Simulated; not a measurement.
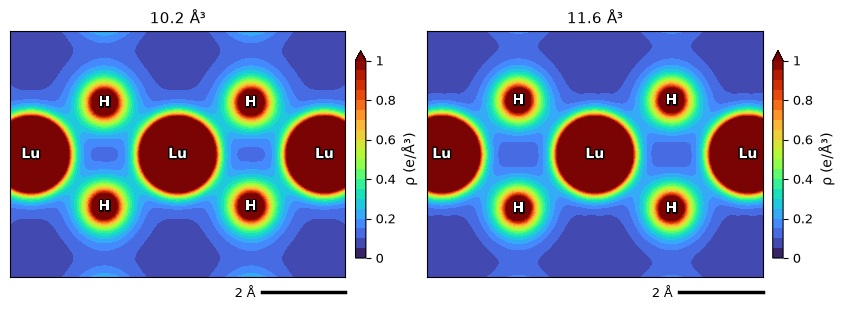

LuH$_{2}$. The valence electron density of cells scaled evenly to different volumes (given per atom above each panel), on the (011̄) plane of each (indices in the axes of the cell below), at one length scale and on one colour scale.

Computed without spin polarisation.

Method: DFT PBE, scalar-relativistic, plane waves, PAW.

In a PAW calculation such maps are meaningful between the atoms, not at the nuclei.

The largest cell:

```cif
data_structure
_symmetry_space_group_name_H-M 'P 1'
_symmetry_Int_Tables_number 1
_cell_length_a 3.6644
_cell_length_b 3.6644
_cell_length_c 3.6644
_cell_angle_alpha 60.000
_cell_angle_beta 60.000
_cell_angle_gamma 60.000
_cell_volume 34.79
loop_
_atom_site_label
_atom_site_type_symbol
_atom_site_fract_x
_atom_site_fract_y
_atom_site_fract_z
_atom_site_occupancy
Lu1 Lu 0.00000 0.00000 0.00000 1
H1 H 0.25000 0.25000 0.25000 1
H2 H 0.75000 0.75000 0.75000 1
```

| volume (Å³/atom) | Lu–H contact in the plane (Å) | ρ at its midpoint (e/Å³) | pressure (GPa) | 
| --- | --- | --- | --- |
| 10.23 | 2.152 | 0.420 | 2.9 | 
| 10.62 | 2.179 | ? | ? | 
| 11.60 | 2.244 | 0.333 | −7.3 | 

Q: What values belong in the row with question marks?

A: Over the known rows ln ρ falls by 2.52 per Å of Lu–H distance (the line through the two), which gives 0.392 e/Å³ at 2.179 Å; the calculation gives 0.389 e/Å³. For the pressure, a straight line in volume between the neighbouring rows gives 0.0 GPa; the calculation gives −0.7, lower because pressure rises ever faster on compression.

Cost: 3 timed runs behind this (PBE single point; inputs of 3 atoms) needed 18 to 23 s of wall time each, on one thread of AMD EPYC 7571. Launch command: `dft run input.yaml --threads 1 --pin off --max-ram 2560MiB --backend cpu --events-out ev --progress --plain --runs-dir out`. The hosts were shared, and the program was a development build.
